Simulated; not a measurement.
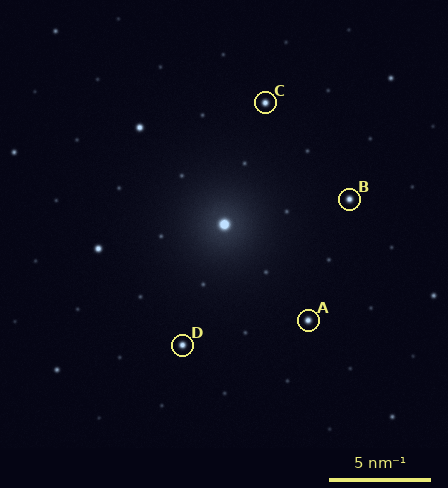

The pattern is a kinematic simulation for 100 kV electrons (no multiple scattering; isotropic B = 1 Å²). The zone axis points towards the electron source and the pattern is seen from the source side.

The sample is Al3GaN4, space group P-43m (No. 215), a = 4.44 Å. Structure: the end point of a relaxation with the program, DFT PBE, scalar-relativistic, plane waves, PAW.

```
Al Ga N
1.0
     4.43864    0.00000    0.00000
     0.00000    4.43864    0.00000
     0.00000    0.00000    4.43864
Al Ga N
3 1 4
Cartesian
  2.2193 2.2193 0.0000
  2.2193 0.0000 2.2193
  0.0000 2.2193 2.2193
  0.0000 0.0000 0.0000
  3.3026 3.3026 1.1361
  3.3026 1.1361 3.3026
  1.1361 3.3026 3.3026
  1.1361 1.1361 1.1361
```

Spot A is indexed -2 0 2 and spot B 0 -2 2.

### What are the indices of the remaining marked spots?

C = −A + B = 2 -2 0 (d = 1.569 Å). D = A − B = -2 2 0 (d = 1.569 Å).

### Give [uvw].

The cross product of A and B is parallel to [111]; every spot obeys hu + kv + lw = 0.

### What are the spacings of A and B and the angle between them?

d(A) = 1.569 Å, d(B) = 1.569 Å, and the angle is 60.0°.

Cost: the PBE cell relaxation behind this (8 atoms in its input) took 19 s of wall time on one thread of Arm Neoverse V2, with a peak memory of 0.33 GiB. The command was `dft run input.yaml --threads 1 --pin off --max-ram 2560MiB --backend cpu --events-out ev --progress --plain --runs-dir out`. The host was shared, so the time is rough. The program was a development build.
